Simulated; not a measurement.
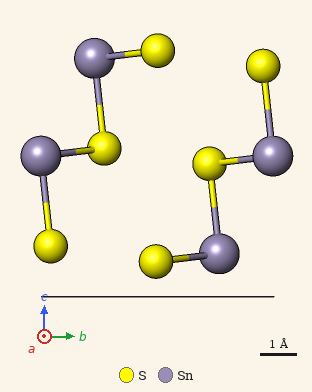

A slab of composition SnS2 (cut from the P-3m1 phase), before the constrained relaxation. The picture is a ball-and-stick view of the cell of the calculation, outlined in the plane, without the vacuum (origin shifted), seen along the a axis.

Case: clean slab, lower half held. The slab is the (1 0 1) face of SnS2. 8 atoms are held fixed.

The calculation used an electronic-structure code, DFT PBE+D3(BJ), scalar-relativistic, plane waves, PAW.

The input:
```yaml
crystal:
  lattice:
    - [7.3394829456, 0.0, 0.0]
    - [-1.8348707364, 6.6135720772, 0.0]
    - [0.0, 0.0, 23.0116424123]
  atoms:
    - { symbol: S, position: [0.4894853319, 0.9579413277, 0.3693782411] }
    - { symbol: S, position: [0.9894853319, 0.9579413277, 0.3693782411] }
    - { symbol: Sn, position: [0.307729797, 0.2309191878, 0.3788831762] }
    - { symbol: Sn, position: [0.807729797, 0.2309191878, 0.3788831762] }
    - { symbol: S, position: [0.625974262, 0.503897048, 0.3883881113] }
    - { symbol: S, position: [0.125974262, 0.503897048, 0.3883881113] }
    - { symbol: S, position: [0.7972151289, 0.1888605155, 0.4904950649] }
    - { symbol: S, position: [0.2972151289, 0.1888605155, 0.4904950649] }
    - { symbol: Sn, position: [0.6154595939, 0.4618383757, 0.5] }
    - { symbol: Sn, position: [0.1154595939, 0.4618383757, 0.5] }
    - { symbol: S, position: [0.933704059, 0.7348162358, 0.5095049351] }
    - { symbol: S, position: [0.433704059, 0.7348162358, 0.5095049351] }
    - { symbol: S, position: [0.1049449258, 0.4197797034, 0.6116118887] }
    - { symbol: S, position: [0.6049449258, 0.4197797034, 0.6116118887] }
    - { symbol: Sn, position: [0.9231893909, 0.6927575635, 0.6211168238] }
    - { symbol: Sn, position: [0.4231893909, 0.6927575635, 0.6211168238] }
    - { symbol: S, position: [0.2414338559, 0.9657354237, 0.6306217589] }
    - { symbol: S, position: [0.7414338559, 0.9657354237, 0.6306217589] }
basis:
  ecutwfc: 420
kpoints:
  mp_grid: { grid: [4, 4, 1] }
hamiltonian:
  xc: pbe
  dispersion: d3bj
scf:
  occupations: { method: gaussian, width: 0.05 }
output:
  forces: true
  eigenvalues: true
  write_density: true
  write_potential: true
  elf: true
  volumetric_format: npy
relax:
  adjacent_minimum: "off"
  f_tol: 0.03
  max_steps: 70
  constraints: [{ sites: [0, 1, 2, 3, 4, 5, 6, 7] }]
efield:
  axis: 3
  dipole_correction: true
  ramp_width: 0.04
```

Command:
```bash
dft run input.yaml --threads 4 --pin off --max-ram 10240MiB --backend cpu --events-out ev --progress --plain --runs-dir out
```

Predict the outcome.

After 5 geometry steps the energy has fallen by 0.797 eV per cell of the calculation. Largest force component left free by the constraints: 1.6 eV/Å at the start, 0.017 eV/Å at the end. The largest moves, 0.43 Å, are those of S17 and S18. S17 goes at 20° to the normal (+c side). Largest moves by element: S 0.43 Å, Sn 0.23 Å. The lattice vectors keep their values. Near-neighbour distances that change, for instance: Sn15–S17 2.583 → 2.472 Å, S5–Sn9 2.583 → 2.670 Å, S11–Sn15 2.583 → 2.518 Å, S13–Sn15 2.583 → 2.648 Å. Bond angles that change, for instance: S13–Sn16–S18 180.0° → 161.2°, S12–Sn16–S17 90.5° → 106.4°, S7–Sn10–S12 180.0° → 174.3°. Cost: 86 s on 4 threads of Intel(R) Xeon(R) 6975P-C (Granite Rapids) (shared host), peak memory 2.6 GiB.

After the run, drawn alike:

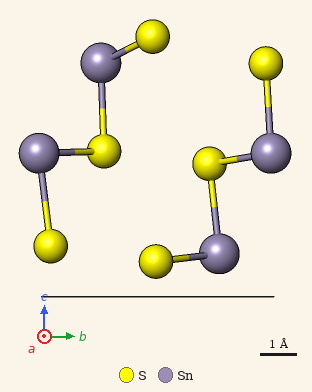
